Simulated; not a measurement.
A series of calculations on CaZn3

**1. A change**

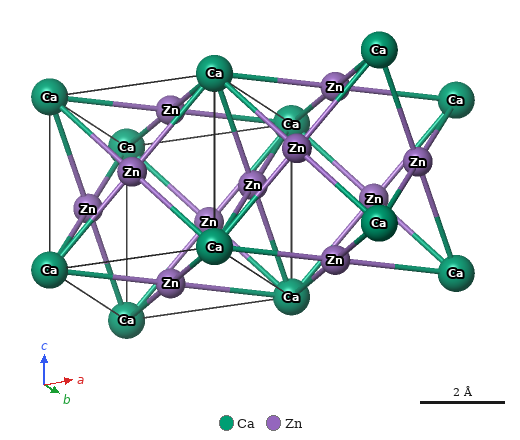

Reference structure: a symmetric starting cell of CaZn₃. The picture is a ball-and-stick view of the cell of the calculation, repeated 2 × 1 × 1 with one cell outlined, seen from a free direction.

All numbers below come from DFT PBE, scalar-relativistic, plane waves, PAW. Set-up: plane-wave cutoff 420 eV; k-point mesh 10 × 10 × 10; occupations gaussian; smearing width 0.1 eV; no spin polarisation.

Now this is done to it. All lengths are scaled by +3.5 % (volume +10.7 %), the atoms keeping their fractional coordinates. No relaxation follows. The starting cell wasn't computed here and needn't be at equilibrium, so the pressure needn't be due to the change alone.

Input file:
```yaml
crystal:
  lattice:
    - [4.4844745387, 0.0, 0.0]
    - [0.0, 4.4844745387, 0.0]
    - [0.0, 0.0, 4.4844745387]
  atoms:
    - { symbol: Ca, position: [0.0, 0.0, 0.0] }
    - { symbol: Zn, position: [0.5, 0.5, 0.0] }
    - { symbol: Zn, position: [0.5, 0.0, 0.5] }
    - { symbol: Zn, position: [0.0, 0.5, 0.5] }
basis:
  ecutwfc: 420
kpoints:
  mp_grid: { grid: [10, 10, 10] }
hamiltonian:
  xc: pbe
scf:
  occupations: { method: gaussian, width: 0.1 }
output:
  forces: true
  stress: true
  eigenvalues: true
```

### Predict the response.

Near-neighbour distances before and after: Ca–Zn 3.065 → 3.171 Å. The space group stays Pm-3m (No. 221). The pressure is −3.3 GPa (not all of it need come from the change, since the unchanged cell can be under pressure at this level too). All forces vanish by symmetry.

The changed structure in the same view:

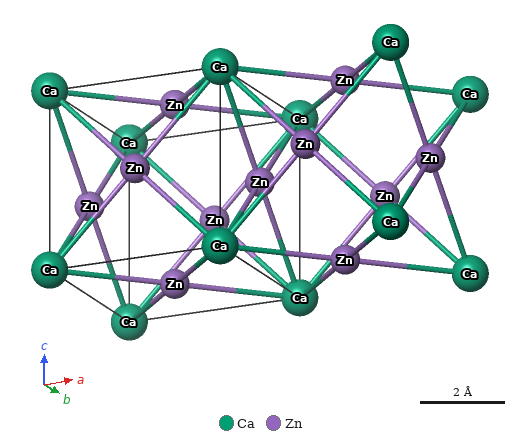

**2. A change**

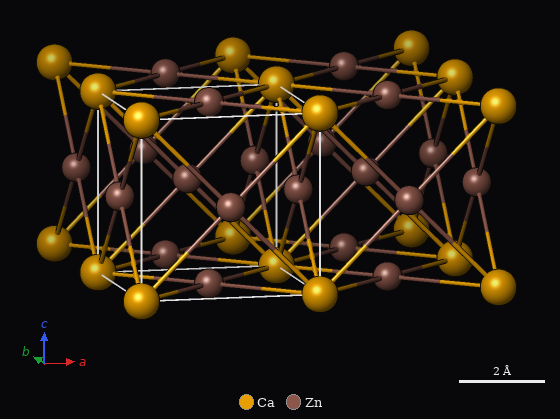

This is a symmetric starting cell of CaZn₃. A ball-and-stick model of the cell of the calculation, repeated 2 × 2 × 1 with one cell outlined, seen slightly off an axis.

Theory: DFT PBE, scalar-relativistic, plane waves, PAW. (plane-wave cutoff 420 eV; k-point mesh 10 × 10 × 10; occupations gaussian; smearing width 0.1 eV; no spin polarisation)

Change: All lengths are scaled by +2.6 % (volume +7.9 %), the atoms keeping their fractional coordinates. No relaxation follows. The starting cell wasn't computed here and needn't be at equilibrium, so the pressure needn't be due to the change alone.

The input:
```yaml
crystal:
  lattice:
    - [4.4459378467, 0.0, 0.0]
    - [0.0, 4.4459378467, 0.0]
    - [0.0, 0.0, 4.4459378467]
  atoms:
    - { symbol: Ca, position: [0.0, 0.0, 0.0] }
    - { symbol: Zn, position: [0.5, 0.5, 0.0] }
    - { symbol: Zn, position: [0.5, 0.0, 0.5] }
    - { symbol: Zn, position: [0.0, 0.5, 0.5] }
basis:
  ecutwfc: 420
kpoints:
  mp_grid: { grid: [10, 10, 10] }
hamiltonian:
  xc: pbe
scf:
  occupations: { method: gaussian, width: 0.1 }
output:
  forces: true
  stress: true
  eigenvalues: true
```

Question: Predict the response.

Answer: Some distances before and after: Ca–Zn 3.065 → 3.144 Å. The space group stays Pm-3m (No. 221). The pressure is −2.6 GPa (not all of it need come from the change, since the unchanged cell can be under pressure at this level too). All forces vanish by symmetry.

Drawn alike, the variant:

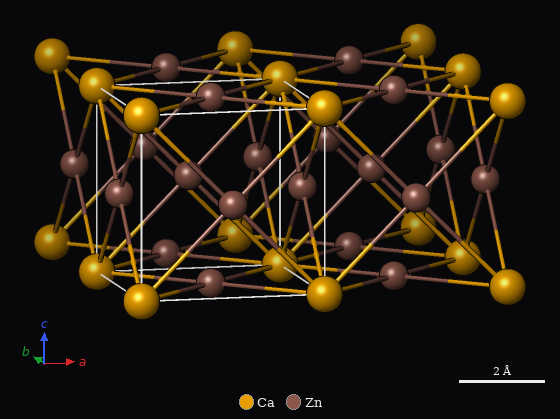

**3. Distortion**

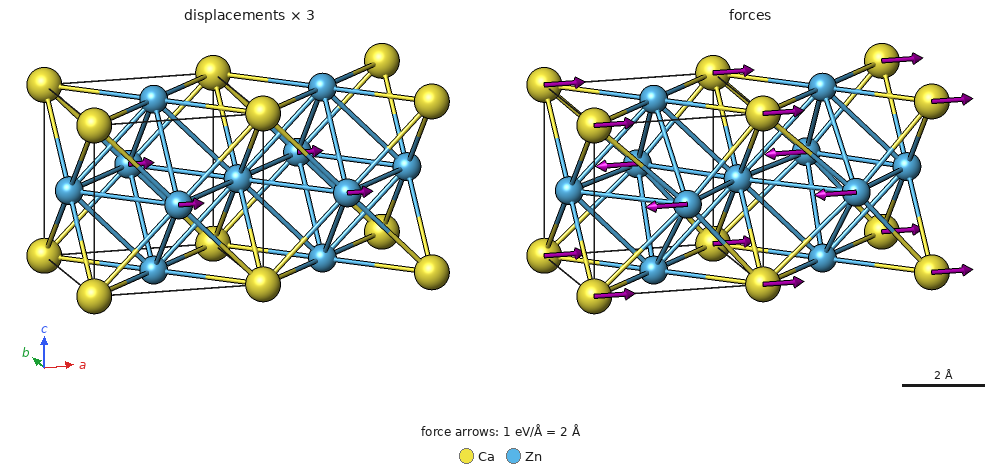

Left: a symmetric starting cell of CaZn₃, with purple arrows for the displacements applied to it. Right: the displaced structure with the computed forces. The picture is a ball-and-stick view of the cell of the calculation, repeated 2 × 1 × 1 with one cell outlined, seen slightly off an axis.

Method: DFT PBE, scalar-relativistic, plane waves, PAW. Settings: plane-wave cutoff 420 eV; k-point mesh 8 × 8 × 8; occupations gaussian; smearing width 0.1 eV; no spin polarisation.

> How do the forces relate to the distortion?

A single atom, Zn, is moved by 0.23 Å along +a. No relaxation follows. The starting cell wasn't computed here and needn't be at equilibrium, so the pressure needn't be due to the change alone. The pressure is 0.3 GPa (not all of it need come from the change, since the unchanged cell can be under pressure at this level too). The principal stresses (compression positive) are 0.5 GPa along c, 0.3 GPa along a, 0.1 GPa along b. The largest forces, 0.55 eV/Å, act on Ca and Zn. The forces mostly point back along the displacements (cosine −0.71). Some distances before and after: Ca–Zn 3.065 → 2.910 to 3.228 Å, Zn–Zn 3.065 → 2.910 to 3.228 Å. The space group (tolerance 0.01 Å) goes from Pm-3m (No. 221) to Pmm2 (No. 25).

Run times: 3 timed runs behind this (PBE single point; inputs of 4 atoms) took 6.9 to 31 s of wall time each, on one thread (processor not recorded). The program was a development build.
